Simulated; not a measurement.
# Field-gradient calculation of V₂O₃ (part 1 of 2)

The run: field-gradient calculation of V₂O₃ (C2/c, 10 atoms in the cell). Method and program: DFT, r2SCAN, plane-wave PAW, default files, scalar-relativistic, frozen cores, spin-polarised.

It belongs to a series of runs on one base structure; here: functional r2SCAN at the relaxed positions. Figures and captions count atoms from 1; the log counts them from 0 in places.

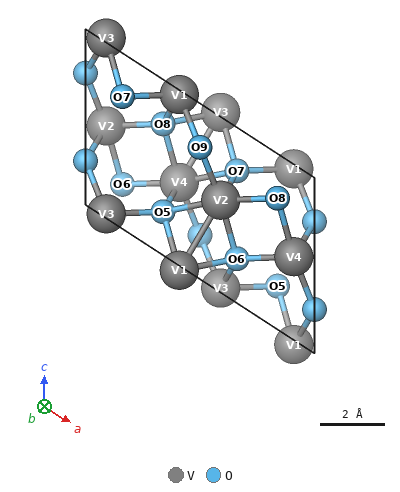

Figure 1. The input geometry (ball-and-stick view of the cell 2 times as large as that of the calculation, set on its symmetry axes, along the b axis; atoms are numbered from 1 in the order of the input). Near neighbours in the crystal (not all of them lie inside the picture): V has 6 O at 1.97 to 2.08 Å and 1 V at 2.57 Å; O has 4 V at 1.97 to 2.08 Å.

Input
```yaml
crystal:
  lattice:
    - [4.3048149301, -2.50135, 0.0]
    - [4.3048149301, 2.50135, 0.0]
    - [-3.0175869692, 0.0, 4.6498625351]
  atoms:
    - { symbol: V, position: [0.1610693378, 0.6581840457, 0.9742937557], spin: 2.0 }
    - { symbol: V, position: [0.3418159543, 0.8389306622, 0.5257062443], spin: 2.0 }
    - { symbol: V, position: [0.8389306622, 0.3418159543, 0.0257062443], spin: 2.0 }
    - { symbol: V, position: [0.6581840457, 0.1610693378, 0.4742937557], spin: 2.0 }
    - { symbol: O, position: [0.9256187, 0.7518173698, 0.2471659232] }
    - { symbol: O, position: [0.2481826302, 0.0743813, 0.2528340768] }
    - { symbol: O, position: [0.0743813, 0.2481826302, 0.7528340768] }
    - { symbol: O, position: [0.7518173698, 0.9256187, 0.7471659232] }
    - { symbol: O, position: [0.4278903575, 0.5721096425, 0.75] }
    - { symbol: O, position: [0.5721096425, 0.4278903575, 0.25] }
magnetization:
  spin_polarized: true
kpoints:
  mp_grid: { grid: [9, 9, 8] }
scf:
  occupations: { method: fermi_dirac, width: 0.05 }
hamiltonian:
  xc: r2scan
  pseudopotentials: { kind: paw, frozen_core: stored }
output:
  forces: true
  stress: true
  populations: true
  efg: { quadrupole_moments_barn: { V: -0.052, O: -0.02558 } }
```

Run on 4 threads of Intel Xeon (Sapphire Rapids), 64 GiB of memory available, shared host.

Run as:
```bash
dft run input.yaml --threads 4 --pin off --max-ram 8192MiB --backend cpu --events-out ev --progress --plain --runs-dir out
```

What the program printed
```
Engine: dft, x86_64-unknown-linux-gnu
Pseudopotentials: kind: paw
Pseudopotential: V, paw, valence charge 13, recommended cutoff 500 eV (meta_gga), V.paw
Pseudopotential: O, paw, valence charge 6, recommended cutoff 500 eV (meta_gga), O.paw
Functional definition: r2SCAN
  parameter k0 = 0.174
  parameter k1 = 0.065
  parameter a1 = 4.9479
  exchange = r2scan_x(k0 = k0, k1 = k1, a1 = a1)
  correlation = r2scan_c
Crystal: 10 atoms, lattice volume = 100.138 Å³
Basis set: ecut = 500 eV, 2523 PW (Γ), exchange–correlation on 160×160×180 points (64 copies of the dense FFT grid, shifted against one another)
Bands: 58, of which v1, the nominal top of the filled ones, is band 44 counted from 1 (43 counted from 0)
Symmetry: 4 space group operations
Space group: C2/c (ITA 15), of the structure as read, at distance tolerance 4.6e-5 Å
Magnetic group: BNS 15.85 (UNI 92), of the structure as read, at distance tolerance 4.6e-5 Å
k-points: 185 of 648
Non-local potential: V, projectors of the file, l = 0: 3, l = 1: 2, l = 2: 3, l = 3: 1
Non-local potential: O, projectors of the file, l = 0: 2, l = 1: 2, l = 2: 1
PAW form: soft (Blöchl's): semilocal exchange-correlation on the pseudo side does not see the compensation charge
PAW frozen core: V, as the file was generated: the input asks for it (`frozen_core: stored`)
PAW frozen core: O, as the file was generated: the input asks for it (`frozen_core: stored`)
PAW one-centre angular grid: V, 590 points (default); XC on 160 Gauss nodes
PAW one-centre angular grid: O, 302 points (default); XC on 160 Gauss nodes
Initial density: superposition of atomic densities (chi_scale 0.1, normalization cell, long waves kept (reshape's long-wave potential 0.00 eV rms))
Starting moments: Σ|m| = 8 μB on 4 of 10 sites
Initial wavefunctions: pseudopotential atomic-orbital guess
Functional: x = r2scan, c = r2scan; τ floored in thin density (d = 2e-4 eV/Å³)
SCF iter   1: F=—  HF=-15087.655349 eV  |F-HF|=—  |Δ(HF+E_count)|=         —  Δρ=4.56e-2 (↑4.56e-2 ↓2.74e-2)  dr2=3.20e0  dr2_τ=1.53e-1  dr2_m=4.33e-1  M=7.618 μB ∫|m|=8.084 μB  β_m=1.00  ethr=3.10e-3  ⟨swp⟩=6.4  Hψ=74895  notcnv=0  defer=1
Mixer restart at iter 1: flushing history
preconditioner: auto → Kerker (q_TF=auto, 2.670 Å⁻¹)  [metal: Δε(μ)=0.001 eV  Ē_g=10.612 eV  σ=0.050 eV  W_gap=0.00  n_scr=30 (ndim 8)  ℏωp=27.8 eV  f_vac=0.000  D(μ)=11.00/eV (n_scr^D=152)]
spin=Collinear: Kerker preconditioning applied to the charge; magnetization (m = ρ↑ − ρ↓) channel mixes plain (no charge-response kernel on spin).
SCF iter   2: F=—  HF=-15089.411162 eV  |F-HF|=—  |Δ(HF+E_count)|=    1.76e0  Δρ=2.95e-2 (↑2.95e-2 ↓2.14e-2)  dr2=2.14e0  dr2_τ=3.06e-2  dr2_m=4.57e-2  M=7.990 μB ∫|m|=8.288 μB  β_m=1.00  ethr=3.10e-3  ⟨swp⟩=3.0  Hψ=43721  notcnv=0  defer=1466  κ⁻¹=1.0e0(r=1)
SCF iter   3: F=—  HF=-15090.078639 eV  |F-HF|=—  |Δ(HF+E_count)|=   6.67e-1  Δρ=1.82e-2 (↑1.28e-2 ↓1.82e-2)  dr2=9.28e-1  dr2_τ=1.11e-2  dr2_m=2.84e-2  M=8.000 μB ∫|m|=8.248 μB  β_m=1.00  ethr=2.43e-3  ⟨swp⟩=2.1  Hψ=30037  notcnv=0  defer=1466  κ⁻¹=2.4e-1(r=2)
SCF iter   4: F=—  HF=-15090.334337 eV  |F-HF|=—  |Δ(HF+E_count)|=   2.56e-1  Δρ=6.95e-3 (↑6.65e-3 ↓6.95e-3)  dr2=2.61e-1  dr2_τ=2.06e-3  dr2_m=2.99e-3  M=8.000 μB ∫|m|=8.255 μB  β_m=1.00  ethr=1.05e-3  ⟨swp⟩=2.4  Hψ=39153  notcnv=0  defer=1489  κ⁻¹=1.2e-1(r=3)
SCF iter   5: F=—  HF=-15090.232668 eV  |F-HF|=—  |Δ(HF+E_count)|=         —  Δρ=5.43e-3 (↑5.36e-3 ↓5.43e-3)  dr2=9.62e-2  dr2_τ=2.46e-3  dr2_m=2.73e-4  M=8.000 μB ∫|m|=8.255 μB  β_m=1.00  ethr=2.97e-4  ⟨swp⟩=2.6  Hψ=38683  notcnv=0  defer=1541
Mixer restart at iter 5: flushing history
SCF iter   6: F=—  HF=-15090.286010 eV  |F-HF|=—  |Δ(HF+E_count)|=   5.33e-2  Δρ=4.26e-3 (↑4.13e-3 ↓4.26e-3)  dr2=6.66e-2  dr2_τ=1.37e-3  dr2_m=5.09e-5  M=8.000 μB ∫|m|=8.259 μB  β_m=1.00  ethr=1.09e-4  ⟨swp⟩=2.1  Hψ=25828  notcnv=0  defer=1527  κ⁻¹=1.0e0(r=1)
SCF iter   7: F=—  HF=-15090.346907 eV  |F-HF|=—  |Δ(HF+E_count)|=   6.09e-2  Δρ=1.52e-3 (↑1.52e-3 ↓1.47e-3)  dr2=9.01e-3  dr2_τ=1.52e-4  dr2_m=1.27e-4  M=8.000 μB ∫|m|=8.267 μB  β_m=1.00  ethr=7.57e-5  ⟨swp⟩=2.0  Hψ=40657  notcnv=0  defer=1527  κ⁻¹=3.7e-3(r=2)
SCF iter   8: F=—  HF=-15090.345250 eV  |F-HF|=—  |Δ(HF+E_count)|=   1.66e-3  Δρ=1.06e-3 (↑9.93e-4 ↓1.06e-3)  dr2=3.26e-3  dr2_τ=8.15e-5  dr2_m=2.28e-5  M=8.000 μB ∫|m|=8.262 μB  β_m=1.00  ethr=1.02e-5  ⟨swp⟩=2.1  Hψ=33741  notcnv=0  defer=1527  κ⁻¹=7.5e-4(r=3)
SCF iter   9: F=—  HF=-15090.347098 eV  |F-HF|=—  |Δ(HF+E_count)|=   1.85e-3  Δρ=6.82e-4 (↑6.82e-4 ↓6.79e-4)  dr2=1.39e-3  dr2_τ=2.95e-5  dr2_m=4.77e-6  M=8.000 μB ∫|m|=8.264 μB  β_m=1.00  ethr=3.70e-6  ⟨swp⟩=1.3  Hψ=26649  notcnv=0  defer=1527  κ⁻¹=6.3e-4(r=4)
SCF iter  10: F=—  HF=-15090.348958 eV  |F-HF|=—  |Δ(HF+E_count)|=   1.86e-3  Δρ=2.48e-4 (↑2.44e-4 ↓2.48e-4)  dr2=1.75e-4  dr2_τ=3.86e-6  dr2_m=9.50e-6  M=8.000 μB ∫|m|=8.266 μB  β_m=1.00  ethr=1.58e-6  ⟨swp⟩=2.5  Hψ=41404  notcnv=0  defer=1526  κ⁻¹=6.2e-4(r=5)
SCF iter  11: F=—  HF=-15090.348948 eV  |F-HF|=—  |Δ(HF+E_count)|=   1.04e-5  Δρ=1.66e-4 (↑1.66e-4 ↓1.56e-4)  dr2=5.06e-5  dr2_τ=1.81e-6  dr2_m=4.24e-7  M=8.000 μB ∫|m|=8.264 μB  β_m=1.00  ethr=1.99e-7  ⟨swp⟩=2.5  Hψ=34218  notcnv=0  defer=1526  κ⁻¹=1.8e-4(r=6)
SCF iter  12: F=—  HF=-15090.348940 eV  |F-HF|=—  |Δ(HF+E_count)|=   7.86e-6  Δρ=7.00e-5 (↑5.32e-5 ↓7.00e-5)  dr2=6.01e-6  dr2_τ=2.32e-7  dr2_m=5.36e-7  M=8.000 μB ∫|m|=8.262 μB  β_m=1.00  ethr=5.75e-8  ⟨swp⟩=2.0  Hψ=33554  notcnv=0  defer=1526  κ⁻¹=4.1e-5(r=7)
SCF iter  13: F=—  HF=-15090.348951 eV  |F-HF|=—  |Δ(HF+E_count)|=   1.14e-5  Δρ=2.63e-5 (↑2.63e-5 ↓2.45e-5)  dr2=1.84e-6  dr2_τ=2.80e-8  dr2_m=3.40e-8  M=8.000 μB ∫|m|=8.262 μB  β_m=1.00  ethr=6.83e-9  ⟨swp⟩=2.0  Hψ=37885  notcnv=0  defer=1526  κ⁻¹=6.2e-6(r=8)
SCF iter  14: F=—  HF=-15090.348952 eV  |F-HF|=—  |Δ(HF+E_count)|=   1.03e-6  Δρ=1.87e-5 (↑1.87e-5 ↓1.79e-5)  dr2=1.05e-6  dr2_τ=1.16e-8  dr2_m=3.40e-9  M=8.000 μB ∫|m|=8.262 μB  β_m=1.00  ethr=2.09e-9  ⟨swp⟩=2.3  Hψ=25086  notcnv=0  defer=1526  κ⁻¹=1.1e-6(r=8)
SCF iter  15: F=—  HF=-15090.348953 eV  |F-HF|=—  |Δ(HF+E_count)|=   3.81e-7  Δρ=6.19e-6 (↑6.19e-6 ↓6.03e-6)  dr2=9.10e-8  dr2_τ=2.72e-9  dr2_m=6.07e-9  M=8.000 μB ∫|m|=8.262 μB  β_m=1.00  ethr=1.19e-9  ⟨swp⟩=2.8  Hψ=38990  notcnv=0  defer=1526  κ⁻¹=2.7e-6(r=8)
SCF iter  16: F=—  HF=-15090.348953 eV  |F-HF|=—  |Δ(HF+E_count)|=   1.05e-7  Δρ=4.12e-6 (↑4.12e-6 ↓3.95e-6)  dr2=2.24e-8  dr2_τ=8.74e-10  dr2_m=9.06e-10  M=8.000 μB ∫|m|=8.262 μB  β_m=1.00  ethr=1.03e-10  ⟨swp⟩=2.1  Hψ=31306  notcnv=0  defer=1526  κ⁻¹=7.9e-6(r=8)
SCF iter  17: F=-15090.348953 eV  HF=-15090.348953 eV  |F-HF|=1.56e-8  |Δ(HF+E_count)|=   5.62e-8  Δρ=2.38e-6 (↑2.37e-6 ↓2.38e-6)  dr2=6.69e-9  dr2_τ=3.38e-10  dr2_m=9.13e-11  M=8.000 μB ∫|m|=8.262 μB  ethr=2.54e-11  ⟨swp⟩=7.8  Hψ=77292  notcnv=0
SCF 1 converged in 17 iterations: F = -15090.348953 eV  dr2 = 6.69e-9
  greatest PAW one-centre occupation: 1.002 electrons in one spin orbital (limit 2), on the V atom at site 3 (counted from 0), in its partial waves of l = 1
```

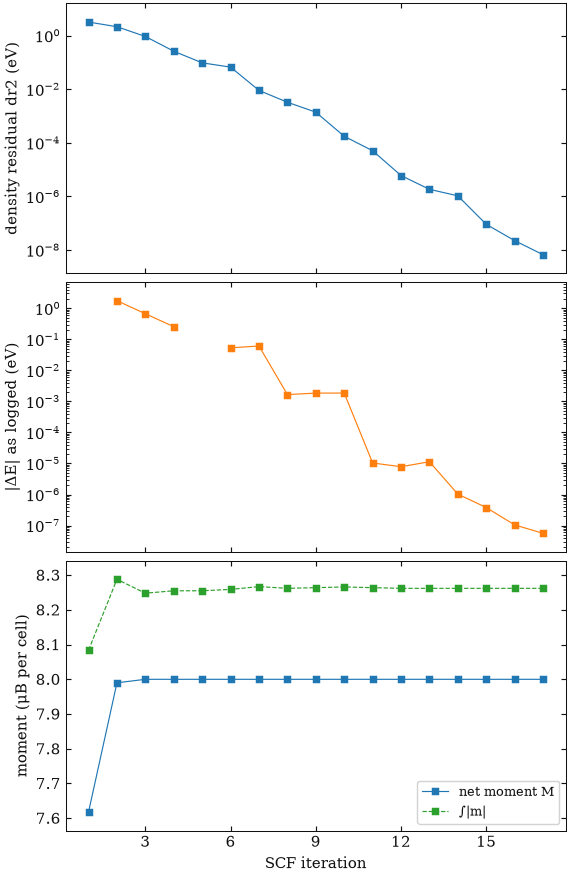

Figure 2. Convergence of the self-consistent field: density residual dr2, size of the energy change and magnetic moment against the SCF iteration. The residual falls at every step. The net moment goes from 7.6 to 8.0 μB per cell.

```
this state was not tested for a lower state beside it, because the mixer in use, unlike msr1, does not test its closes by its own steps (another_mixer; see scf.mixing.algorithm and scf.lower_state_search)
SCF converged after 17 iterations
Magnetization: 8.0000 μB (48.0000 up, 40.0000 down)
Absolute magnetization: 8.2635 μB (∫|ρ↑−ρ↓|, with the PAW one-centre terms)
Spin contamination: 0.0665 ħ² per cell (⟨S²⟩ above its minimum at these occupations)
Per-site moments (μB) at R_I (Å): [(1.533882601042101, 0.8120051328958422), (1.5338826010421014, 0.8120051328958421), (1.5338826010421016, 0.8120051328958423), (1.5338826010421012, 0.8120051328958423), (-0.008105254683905331, 0.8120051328958423), (-0.008105254683905385, 0.8120051328958423), (-0.008105254683905494, 0.8120051328958422), (-0.00810525468390551, 0.8120051328958421), (-0.013978108076198809, 0.8233124642766433), (-0.013978108076198717, 0.8233124642766433)]
Free energy (F): -15090.348953 eV
Harris-Foulkes:  -15090.348953 eV  (|F-HF|=1.56e-8)
Internal energy: -15090.298718 eV  (E = F + TS)
E sigma→0 (E₀):  -15090.323835 eV
Entropy (-TS):   -0.050235 eV (-5.023 meV/atom)
Fermi energy:    12.648912 eV
--- Per-component energies (eV) ---
  E_band       = -835.396352
  E_kinetic    = 2400.410474
  E_local      = -6178.628400  (includes V_loc(G=0)·N_el)
  E_nonlocal   = 106.367431
  E_hartree    = 2579.284851
  E_xc         = -946.564981
  E_vxc        = -1368.609104  (∫ρ·V_xc dr)
  E_paw        = -5449.205011  (= ΣΔE_a)
  E_vpaw       = -1042.447249  (= ΣTr[D̂ρ^β])
  E_aug_tail   = 0.006702  (compensation charges beyond the density's cutoff)
  E_vtau       = 88.932674  (kinetic-family band-sum trace: ∫τ·v_τ [+ j·A + Jᵃ·Aᵃ] dr)
  E_ewald      = -7601.969785
  E_smearing   = -0.050235  (= −TS)
  E_closure    = 0.000000  (closes the sum)
  Σ components = -15090.348953   (vs F -15090.348953, Δ=0.00e0)
```

Run time: the run behind this (10 atoms in its input) took 84 s of wall time on 4 threads of Intel Xeon Platinum 8488C (Sapphire Rapids). The machine was shared, so the time is rough. The program was a development build.
